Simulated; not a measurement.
## Run report: Ti₁₅AlHO₃₂, geometry relaxation (part 1 of 3)

- system: Ti₁₅AlHO₃₂ (defect cell, 49 atoms in the cell)
- method: DFT PBE, scalar-relativistic, plane waves, PAW, no spin polarisation

The structure derives from an entry of the Crystallography Open Database.

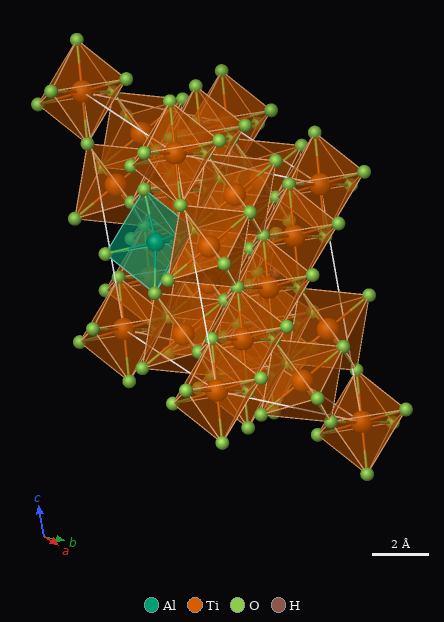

**Figure 1.** The structure as given in the input (polyhedral view of the cell of the calculation, seen slightly off an axis; polyhedra are completed across the faces of the cell).

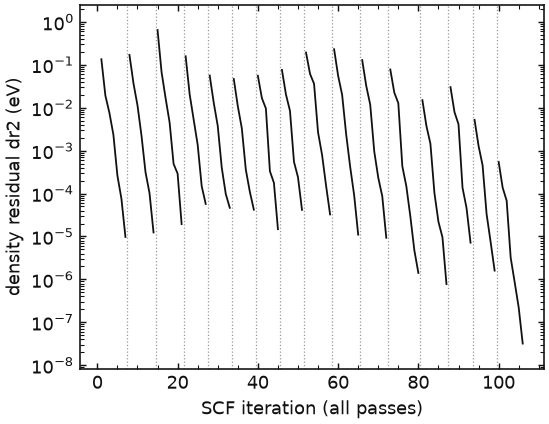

**Figure 2.** Convergence of the self-consistent field: density residual dr2 against the SCF iteration. The dotted lines part the SCF passes of the relaxation: geometry steps, rejected trials and re-solves on a re-selected basis. The 16 passes take 6 to 8 iterations each, 106 in all.

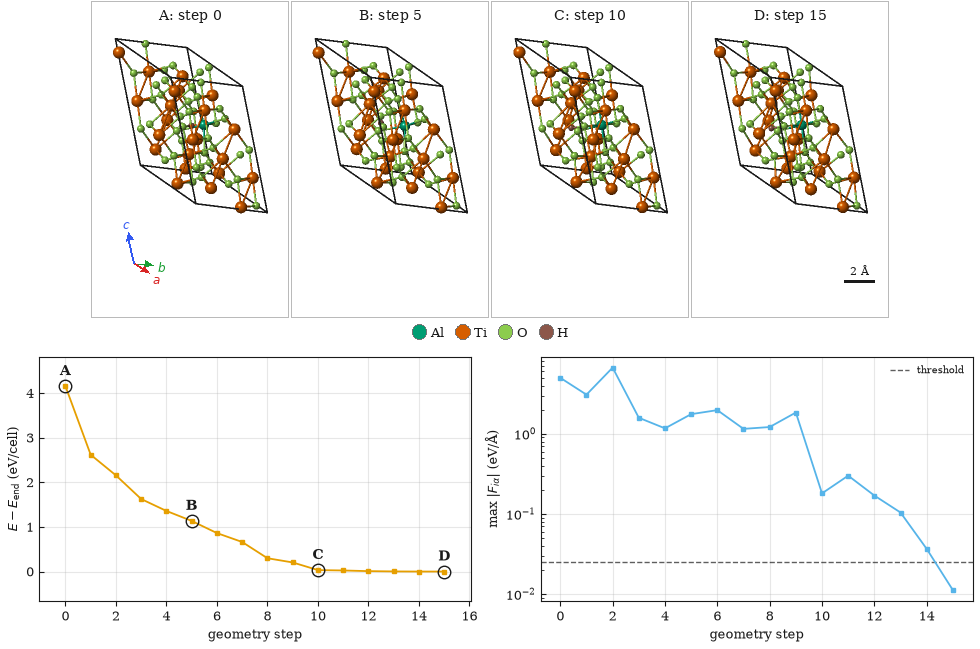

**Figure 3.** Frames of the relaxation (ball-and-stick view of the cell of the calculation (origin shifted), seen slightly off an axis) above the curves, on which the letters mark them (the first geometry is step 0 here and step 1 in the log).

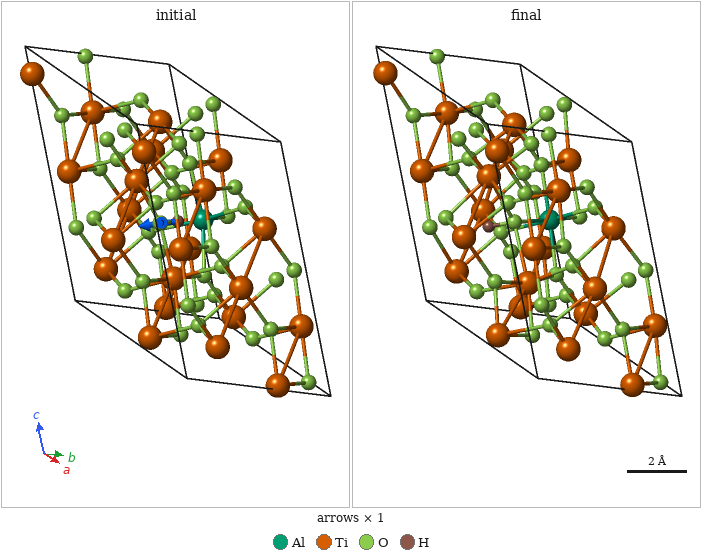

**Figure 4.** Before (left) and after (right) the relaxation, at one scale (ball-and-stick view of the cell of the calculation (origin shifted), seen slightly off an axis). The blue arrows give the displacements, at true length. H49 moves most: 1.38 Å. Largest moves by element: H 1.38 Å, O 0.48 Å, Al 0.23 Å, Ti 0.21 Å. The lattice vectors keep their values. Among the contacts that change: Al1–O26 2.629 → 1.965 Å, Ti10–O26 1.773 → 2.185 Å, Ti4–O26 1.940 → 2.198 Å, Al1–O41 1.681 → 1.898 Å. New bonds form: Al1–O26 (2.63 → 1.96 Å). Among the angles that change: Ti10–O26–H49 121.2° → 91.6°, Ti4–O26–Ti10 152.0° → 127.7°, O27–Al1–O44 163.2° → 177.4°. After 15 geometry steps the energy has fallen by 4.156 eV per cell of the calculation. Largest force component: 5 eV/Å at the start, 0.011 eV/Å at the end. (Atoms are counted from 1 in the order of the input.)

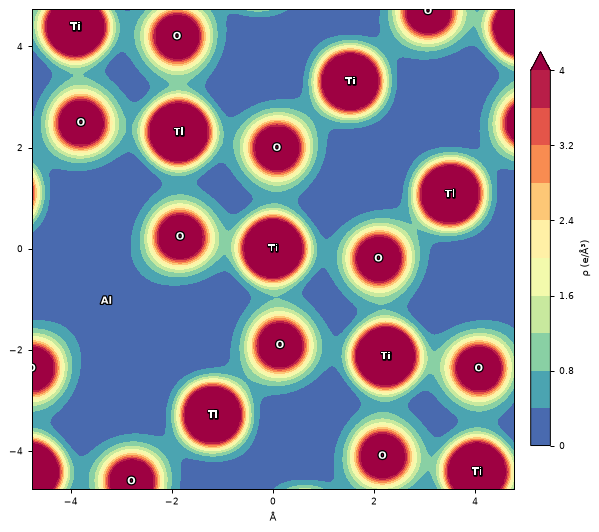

**Figure 5.** Valence pseudo-density on the (011̄) plane of the calculation cell. Atoms in the plane: Al, Ti and O. Ti–O (1.86 Å): ρ is about 0.93 e/Å³ halfway. Ti–O (1.91 Å): ρ at the midpoint is about 0.81 e/Å³. Ti–O (1.96 Å): ρ is about 0.7 e/Å³ halfway. Away from the nuclei the density in this plane falls to 0.06 e/Å³ at its lowest. The fields are those of the smooth PAW valence density.

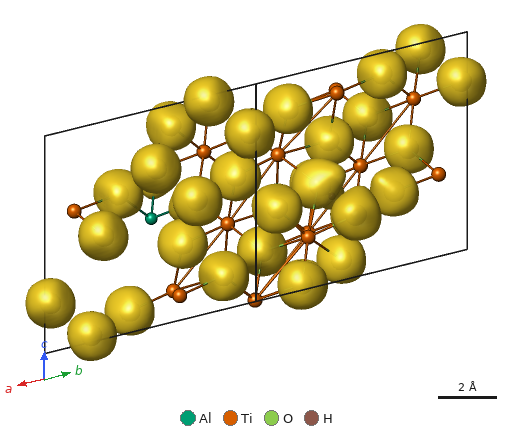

**Figure 6.** Isosurface of the ELF at 0.7 (yellow), seen along [110]. Core shells and regions of very low density are left out. Sticks mark near contacts. The outline is the calculation cell. Ti–O (1.82 Å): the ELF is about 0.30 at the midpoint.

The input and output of the run follow.

### Input file
```yaml
crystal:
  lattice:
    - [4.643274996, 4.643274996, -5.9277640715]
    - [-4.643274996, 4.643274996, 5.9277640715]
    - [4.643274996, -4.643274996, 5.9277640715]
  atoms:
    - { symbol: Al, position: [0.5092209325, 0.036347467, 0.5035616683] }
    - { symbol: Ti, position: [0.5, 0.25, 0.75] }
    - { symbol: Ti, position: [0.5, 0.5, 0.0] }
    - { symbol: Ti, position: [0.5, 0.75, 0.25] }
    - { symbol: Ti, position: [0.0, 0.5, 0.5] }
    - { symbol: Ti, position: [0.0, 0.75, 0.75] }
    - { symbol: Ti, position: [0.0, 0.0, 0.0] }
    - { symbol: Ti, position: [0.0, 0.25, 0.25] }
    - { symbol: Ti, position: [0.5, 0.375, 0.375] }
    - { symbol: Ti, position: [0.5, 0.625, 0.625] }
    - { symbol: Ti, position: [0.5, 0.875, 0.875] }
    - { symbol: Ti, position: [0.5, 0.125, 0.125] }
    - { symbol: Ti, position: [0.0, 0.875, 0.375] }
    - { symbol: Ti, position: [0.0, 0.125, 0.625] }
    - { symbol: Ti, position: [0.0, 0.375, 0.875] }
    - { symbol: Ti, position: [0.0, 0.625, 0.125] }
    - { symbol: O, position: [0.3051282526, 0.1525641263, 0.1525641263] }
    - { symbol: O, position: [0.3051282526, 0.4025641263, 0.4025641263] }
    - { symbol: O, position: [0.3051282526, 0.6525641263, 0.6525641263] }
    - { symbol: O, position: [0.3051282526, 0.9025641263, 0.9025641263] }
    - { symbol: O, position: [0.8051282526, 0.6525641263, 0.1525641263] }
    - { symbol: O, position: [0.8051282526, 0.9025641263, 0.4025641263] }
    - { symbol: O, position: [0.8051282526, 0.1525641263, 0.6525641263] }
    - { symbol: O, position: [0.8051282526, 0.4025641263, 0.9025641263] }
    - { symbol: O, position: [0.5, 0.5275641263, 0.2224358737] }
    - { symbol: O, position: [0.5, 0.7330769515, 0.4669230485] }
    - { symbol: O, position: [0.5, 0.0275641263, 0.7224358737] }
    - { symbol: O, position: [0.5, 0.2775641263, 0.9724358737] }
    - { symbol: O, position: [0.0, 0.0275641263, 0.2224358737] }
    - { symbol: O, position: [0.0, 0.2775641263, 0.4724358737] }
    - { symbol: O, position: [0.0, 0.5275641263, 0.7224358737] }
    - { symbol: O, position: [0.0, 0.7775641263, 0.9724358737] }
    - { symbol: O, position: [0.6948717474, 0.3474358737, 0.3474358737] }
    - { symbol: O, position: [0.6948717474, 0.5974358737, 0.5974358737] }
    - { symbol: O, position: [0.6948717474, 0.8474358737, 0.8474358737] }
    - { symbol: O, position: [0.6948717474, 0.0974358737, 0.0974358737] }
    - { symbol: O, position: [0.1948717474, 0.8474358737, 0.3474358737] }
    - { symbol: O, position: [0.1948717474, 0.0974358737, 0.5974358737] }
    - { symbol: O, position: [0.1948717474, 0.3474358737, 0.8474358737] }
    - { symbol: O, position: [0.1948717474, 0.5974358737, 0.0974358737] }
    - { symbol: O, position: [0.5, 0.2224358737, 0.5275641263] }
    - { symbol: O, position: [0.5, 0.4724358737, 0.7775641263] }
    - { symbol: O, position: [0.5, 0.7224358737, 0.0275641263] }
    - { symbol: O, position: [0.5, 0.9724358737, 0.2775641263] }
    - { symbol: O, position: [0.0, 0.7224358737, 0.5275641263] }
    - { symbol: O, position: [0.0, 0.9724358737, 0.7775641263] }
    - { symbol: O, position: [0.0, 0.2224358737, 0.0275641263] }
    - { symbol: O, position: [0.0, 0.4724358737, 0.2775641263] }
    - { symbol: H, position: [0.5, -0.1379102417, 0.4829102417] }
  host:
    lattice:
      - [4.643274996, 0.0, 0.0]
      - [0.0, 4.643274996, 0.0]
      - [0.0, 0.0, 2.9638820358]
    atoms:
      - { symbol: Ti, position: [0.0, 0.0, 0.0] }
      - { symbol: Ti, position: [0.5, 0.5, 0.5] }
      - { symbol: O, position: [0.3051282526, 0.3051282526, 0.0] }
      - { symbol: O, position: [0.1948717474, 0.8051282526, 0.5] }
      - { symbol: O, position: [0.6948717474, 0.6948717474, 0.0] }
      - { symbol: O, position: [0.8051282526, 0.1948717474, 0.5] }
basis:
  ecutwfc: 420
  xc_grid: 2
kpoints:
  mp_grid: { grid: [2, 2, 2], shift: [0.5, 0.5, 0.5] }
hamiltonian:
  xc: pbe
scf:
  occupations: { method: gaussian, width: 0.01 }
output:
  forces: true
  stress: false
  eigenvalues: true
  charged_corrections: { defect_position: [0.5, 0.0, 0.5] }
  write_density: true
  write_potential: true
  elf: true
  volumetric_format: npy
relax:
  adjacent_minimum: "off"
  f_tol: 0.025
  max_steps: 60
```

Run as:
```bash
dft run input.yaml --threads 8 --pin off --max-ram 22528MiB --backend cpu --events-out ev --progress --plain --runs-dir out
```

### Log
```
Engine: dft, x86_64-unknown-linux-gnu
Pseudopotentials: kind: paw
Pseudopotential: Al, paw, valence charge 3, recommended cutoff 420 eV (normal), Al.paw
Pseudopotential: Ti, paw, valence charge 12, recommended cutoff 420 eV (normal), Ti.paw
Pseudopotential: O, paw, valence charge 6, recommended cutoff 420 eV (normal), O.paw
Pseudopotential: H, paw, valence charge 1, recommended cutoff 420 eV (normal), H.paw
Functional definition: PBE
  parameter kappa = 0.804
  parameter beta = 0.06672455060314922
  exchange = pbe_x(kappa = kappa, mu = beta*pi^2/3)
  correlation = pbe_c(beta = beta)
Crystal: 49 atoms, lattice volume = 511.210 Å³
Basis set: ecut = 420 eV, 10015 PW (Γ), exchange–correlation on 120×120×120 points (8 copies of the dense FFT grid, shifted against one another)
Bands: 237, of which v1, the nominal top of the filled ones, is band 188 counted from 1 (187 counted from 0)
Symmetry: 1 space group operations
Space group: P1 (ITA 1), of the structure as read, at distance tolerance 8.0e-5 Å
k-points: 4 of 8 (time reversal used)
Non-local potential: Al, projectors of the file, l = 0: 2, l = 1: 2, l = 2: 1
Non-local potential: Ti, projectors of the file, l = 0: 3, l = 1: 2, l = 2: 3, l = 3: 1
Non-local potential: O, projectors of the file, l = 0: 2, l = 1: 2, l = 2: 1
Non-local potential: H, projectors of the file, l = 0: 2, l = 1: 1
PAW form: soft (Blöchl's): semilocal exchange-correlation on the pseudo side does not see the compensation charge
PAW one-centre angular grid: Al, 110 points (default); XC on 64 Gauss nodes
PAW one-centre angular grid: Ti, 590 points (default); XC on 64 Gauss nodes
PAW one-centre angular grid: O, 110 points (default); XC on 64 Gauss nodes
PAW one-centre angular grid: H, 110 points (default); XC on 64 Gauss nodes
Initial density: superposition of atomic densities (neutral atoms: chi_scale 0, normalization atom), corrected by the library's trained network
Initial wavefunctions: pseudopotential atomic-orbital guess
Functional: x = pbe(κ = 0.804, μ = 0.2195149727645171), c = pbe(β = 0.06672455060314922)
SCF iter   1: F=—  HF=-56267.681446 eV  |F-HF|=—  |Δ(HF+E_count)|=         —  Δρ=5.08e-3  dr2=1.35e-1  ethr=1.77e-3  ⟨swp⟩=5.2  Hψ=3456  notcnv=0  defer=62
preconditioner: auto → Resta (q_TF=auto, 2.592 Å⁻¹)  ε∞=8.7  [insulator: Δε(μ)=1.841 eV  Ē_g=9.481 eV  σ=0.010 eV  W_gap=1.00  n_scr=160 (ndim 8)  ℏωp=26.3 eV  f_vac=0.021  D(μ)=0.00/eV (n_scr^D=0)  ε∞_Penn≈8.7]
SCF iter   2: F=—  HF=-56267.665899 eV  |F-HF|=—  |Δ(HF+E_count)|=   1.55e-2  Δρ=2.46e-3  dr2=1.92e-2  ethr=3.59e-5  ⟨swp⟩=3.0  Hψ=1640  notcnv=0  defer=164
SCF iter   3: F=—  HF=-56267.665740 eV  |F-HF|=—  |Δ(HF+E_count)|=   1.59e-4  Δρ=1.18e-3  dr2=7.64e-3  ethr=5.11e-6  ⟨swp⟩=2.8  Hψ=1337  notcnv=0  defer=164
SCF iter   4: F=—  HF=-56267.663963 eV  |F-HF|=—  |Δ(HF+E_count)|=   1.78e-3  Δρ=5.97e-4  dr2=2.34e-3  ethr=2.03e-6  ⟨swp⟩=2.2  Hψ=1448  notcnv=0  defer=164
SCF iter   5: F=—  HF=-56267.663601 eV  |F-HF|=—  |Δ(HF+E_count)|=   3.62e-4  Δρ=2.30e-4  dr2=2.61e-4  ethr=6.22e-7  ⟨swp⟩=2.0  Hψ=1338  notcnv=0  defer=164
SCF iter   6: F=—  HF=-56267.663599 eV  |F-HF|=—  |Δ(HF+E_count)|=   1.12e-6  Δρ=1.16e-4  dr2=7.57e-5  ethr=6.93e-8  ⟨swp⟩=2.0  Hψ=1330  notcnv=0  defer=164
SCF iter   7: F=-56267.663596 eV  HF=-56267.663598 eV  |F-HF|=1.30e-6  |Δ(HF+E_count)|=   1.71e-6  Δρ=4.48e-5  dr2=9.72e-6  ethr=4.16e-9  ⟨swp⟩=13.5  Hψ=7663  notcnv=0
SCF 1 converged in 7 iterations: F = -56267.663596 eV  dr2 = 9.72e-6
  greatest PAW one-centre occupation: 0.999 electrons in one spin orbital (limit 2), on the Ti atom at site 9 (counted from 0), in its partial waves of l = 0
relax step   1: F+E_penalty+E_count = -56267.66359641 eV  Δ(F+E_penalty+E_count) = +0.000e0 eV  max|allowed force component| = 4.992e0 eV/Å  Δτ_max = 0.0000 Å  (7 SCF iters, dr2 threshold 1.56e-5 eV, accepted)
Initial density: handed on by an earlier stage of this run
Initial wavefunctions: those handed on with the density
iter 1 solved again at ethr=4.47e-5 eV; its pass at ethr=3.10e-3 eV (dr2=1.68e-1 eV) is discarded
SCF iter   1: F=—  HF=-56269.224938 eV  |F-HF|=—  |Δ(HF+E_count)|=         —  Δρ=7.75e-3  dr2=1.70e-1  ethr=4.47e-5  ⟨swp⟩=2.0  Hψ=3346  notcnv=0  defer=159
preconditioner: auto → Resta (q_TF=auto, 2.592 Å⁻¹)  ε∞=8.6  [insulator: Δε(μ)=2.095 eV  Ē_g=9.522 eV  σ=0.010 eV  W_gap=1.00  n_scr=160 (ndim 8)  ℏωp=26.3 eV  f_vac=0.021  D(μ)=0.00/eV (n_scr^D=0)  ε∞_Penn≈8.6]
SCF iter   2: F=—  HF=-56269.204435 eV  |F-HF|=—  |Δ(HF+E_count)|=   2.05e-2  Δρ=3.96e-3  dr2=3.71e-2  ethr=4.47e-5  ⟨swp⟩=3.5  Hψ=1761  notcnv=0  defer=159
SCF iter   3: F=—  HF=-56269.201920 eV  |F-HF|=—  |Δ(HF+E_count)|=   2.52e-3  Δρ=1.81e-3  dr2=1.14e-2  ethr=9.86e-6  ⟨swp⟩=2.0  Hψ=1497  notcnv=0  defer=159
SCF iter   4: F=—  HF=-56269.201503 eV  |F-HF|=—  |Δ(HF+E_count)|=   4.17e-4  Δρ=6.46e-4  dr2=2.24e-3  ethr=3.03e-6  ⟨swp⟩=2.5  Hψ=1521  notcnv=0  defer=159
SCF iter   5: F=—  HF=-56269.201238 eV  |F-HF|=—  |Δ(HF+E_count)|=   2.65e-4  Δρ=2.66e-4  dr2=3.16e-4  ethr=5.95e-7  ⟨swp⟩=2.0  Hψ=1338  notcnv=0  defer=159
SCF iter   6: F=—  HF=-56269.201251 eV  |F-HF|=—  |Δ(HF+E_count)|=   1.33e-5  Δρ=1.42e-4  dr2=1.02e-4  ethr=8.41e-8  ⟨swp⟩=2.0  Hψ=1371  notcnv=0  defer=159
SCF iter   7: F=-56269.201243 eV  HF=-56269.201245 eV  |F-HF|=2.48e-6  |Δ(HF+E_count)|=   5.66e-6  Δρ=4.37e-5  dr2=1.24e-5  ethr=2.66e-8  ⟨swp⟩=14.5  Hψ=7788  notcnv=0
SCF 2 converged in 7 iterations: F = -56269.201243 eV  dr2 = 1.24e-5
relax step   2: F+E_penalty+E_count = -56269.20124292 eV  Δ(F+E_penalty+E_count) = -1.538e0 eV  max|allowed force component| = 3.077e0 eV/Å  Δτ_max = 0.1053 Å  (7 SCF iters, dr2 threshold 1.00e-4 eV, accepted)
[... from here on the SCF iterations and repeated set-up lines of each step are left out, up to the last step ...]
SCF 3 converged in 7 iterations: F = -56269.663757 eV  dr2 = 1.94e-5
relax step   3: F+E_penalty+E_count = -56269.66375670 eV  Δ(F+E_penalty+E_count) = -4.625e-1 eV  max|allowed force component| = 6.688e0 eV/Å  Δτ_max = 0.1979 Å  (7 SCF iters, dr2 threshold 1.00e-4 eV, accepted)
SCF 4 converged in 6 iterations: F = -56270.193950 eV  dr2 = 5.73e-5
relax step   4: F+E_penalty+E_count = -56270.19395033 eV  Δ(F+E_penalty+E_count) = -5.302e-1 eV  max|allowed force component| = 1.585e0 eV/Å  Δτ_max = 0.2000 Å  (6 SCF iters, dr2 threshold 1.00e-4 eV, accepted)
SCF 5 converged in 6 iterations: F = -56270.461258 eV  dr2 = 4.65e-5
relax step   5: F+E_penalty+E_count = -56270.46125773 eV  Δ(F+E_penalty+E_count) = -2.673e-1 eV  max|allowed force component| = 1.169e0 eV/Å  Δτ_max = 0.2000 Å  (6 SCF iters, dr2 threshold 1.00e-4 eV, accepted)
SCF 6 converged in 6 iterations: F = -56270.684830 eV  dr2 = 4.20e-5
relax step   6: F+E_penalty+E_count = -56270.68483032 eV  Δ(F+E_penalty+E_count) = -2.236e-1 eV  max|allowed force component| = 1.757e0 eV/Å  Δτ_max = 0.1921 Å  (6 SCF iters, dr2 threshold 8.54e-5 eV, accepted)
SCF 7 converged in 6 iterations: F = -56270.957374 eV  dr2 = 1.48e-5
relax step   7: F+E_penalty+E_count = -56270.95737427 eV  Δ(F+E_penalty+E_count) = -2.725e-1 eV  max|allowed force component| = 1.973e0 eV/Å  Δτ_max = 0.2000 Å  (6 SCF iters, dr2 threshold 1.00e-4 eV, accepted)
SCF 8 converged in 6 iterations: F = -56271.157479 eV  dr2 = 4.17e-5
relax step   8: F+E_penalty+E_count = -56271.15747946 eV  Δ(F+E_penalty+E_count) = -2.001e-1 eV  max|allowed force component| = 1.151e0 eV/Å  Δτ_max = 0.1955 Å  (6 SCF iters, dr2 threshold 1.00e-4 eV, accepted)
SCF 9 converged in 7 iterations: F = -56271.521357 eV  dr2 = 3.26e-5
relax step   9: F+E_penalty+E_count = -56271.52135746 eV  Δ(F+E_penalty+E_count) = -3.639e-1 eV  max|allowed force component| = 1.214e0 eV/Å  Δτ_max = 0.2000 Å  (7 SCF iters, dr2 threshold 1.00e-4 eV, accepted)
SCF 10 converged in 7 iterations: F = -56271.615721 eV  dr2 = 1.10e-5
```

Timing: the PBE relaxation behind this (49 atoms in its input) needed 1.9 min (wall time) on 8 threads of Intel Xeon 6975P-C (Granite Rapids), with a peak memory of 2.6 GiB. The machine was shared, so the time is rough. The program was a development build.
